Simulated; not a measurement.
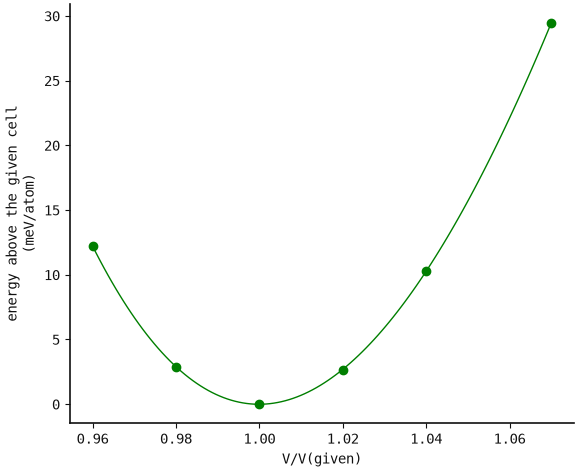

The picture above shows the energy above the given cell against V/V(given) for VO₂, space group P4_2/mnm (No. 136).

The given structure:
```xyz
6
Lattice="4.5832 0.0000 0.0000 0.0000 4.5832 0.0000 0.0000 0.0000 2.8384" Properties=species:S:1:pos:R:3 pbc="T T T"
V     0.0000    0.0000    0.0000
V     2.2916    2.2916    1.4192
O     1.3751    1.3751    0.0000
O     0.9164    3.6667    1.4192
O     3.2080    3.2080    0.0000
O     3.6667    0.9164    1.4192
```

Computed with an electronic-structure code: plane-wave density functional theory, PAW datasets, Gaussian smearing 0.05 eV: equation of state, the given cell scaled in volume with shape and atoms relaxed at each volume (as far as symmetry leaves them free); third-order Birch-Murnaghan fit. Level: PBE, spin-orbit.

PAW set soft_2; spin axis z; wave cutoff 420 eV; k mesh 6×6×10.

V(given) is 9.94 Å³/atom.

> Give the fitted equation-of-state parameters.

A third-order Birch–Murnaghan fit gives V0 = 9.94 Å³/atom, B0 = 226 GPa and B′ = 5.8.

> Is there a gap?

No, the levels on the k mesh show a metal at every point.

Note: stress loosely converged.

Timing: 6 of the runs behind this (inputs of 6 atoms) needed 62 to 89 s of wall time each (median 72 s), on 4 threads of Arm Neoverse V2. Launch command: `dft run input.yaml --threads 4 --pin off --max-ram 7168MiB --backend cpu --events-out ev --progress --plain --runs-dir out`. The hosts were shared, so the times are rough. The program was a development build.
